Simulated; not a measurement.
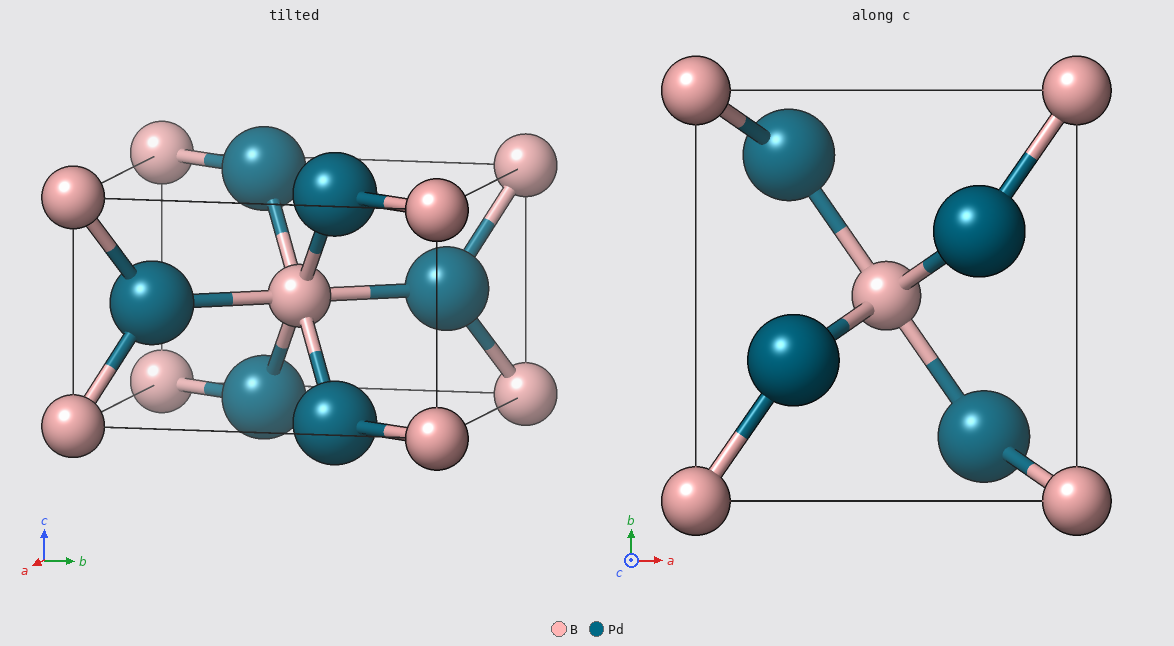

We look at a ball-and-stick model of the crystal slightly off an axis and along the c axis. Thin lines show the conventional unit cell, with boundary atoms drawn in all their periodic places. Cell: a = 4.77 Å, b = 5.14 Å, c = 3.16 Å, α = 90.00°, β = 90.00°, γ = 90.00°.

Provenance: a structure as deposited in the Crystallography Open Database. Earlier steps of the study, as a rule a relaxation of our own, may have changed the cell and positions, so they can lie some per cent off the listed ones. The program was used for an electronic-structure calculation on it.

What structure is drawn here?

Answer. This is BPd₂. Space group Pnnm (No. 58), lattice primitive orthorhombic. One cell contains 2 B, 4 Pd, 6 atoms in all. B is coordinated by six Pd in an octahedral arrangement at about 2.1 Å. Pd is linked to three B at about 2.1 Å. Some metal-metal contacts may not be counted. The bonds build a three-dimensional framework.

Theory: DFT PBE, scalar-relativistic, plane waves, PAW. Numerical settings: plane-wave cutoff 420 eV, 8×8×12 k-mesh, Gaussian smearing of 0.1 eV, no spin polarisation.

Is the electronic structure metallic or gapped?

Answer. No gap: in this calculation bands cross the Fermi level.

What are the atomic charges by Bader's partition?

Answer. B +0.17 e; Pd -0.09 e.

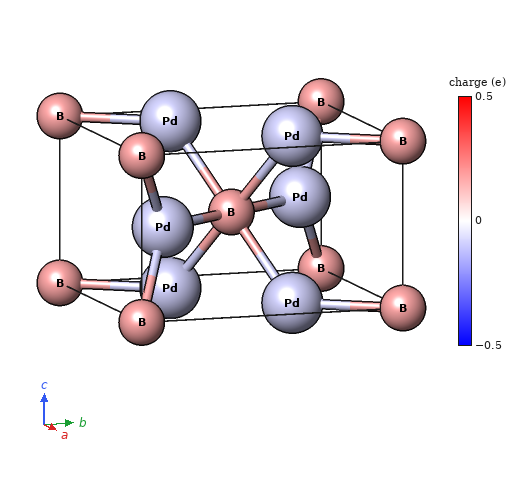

The atoms coloured by those charges. The run's cell of 6 atoms is drawn.

Is the structure relaxed at this level of theory?

Answer. Yes. All forces vanish to within 0.01 eV/Å. The pressure is 0.0 GPa, close to zero.

The PBE single point behind this (6 atoms in its input) took 4.4 min of wall time on one thread of Arm Neoverse N1, with a peak memory of 0.93 GiB. The command was `dft run input.yaml --threads 1 --pin off --max-ram 2560MiB --backend cpu --events-out ev --progress --plain --runs-dir out`. The host was shared with other jobs. The program was a development build.
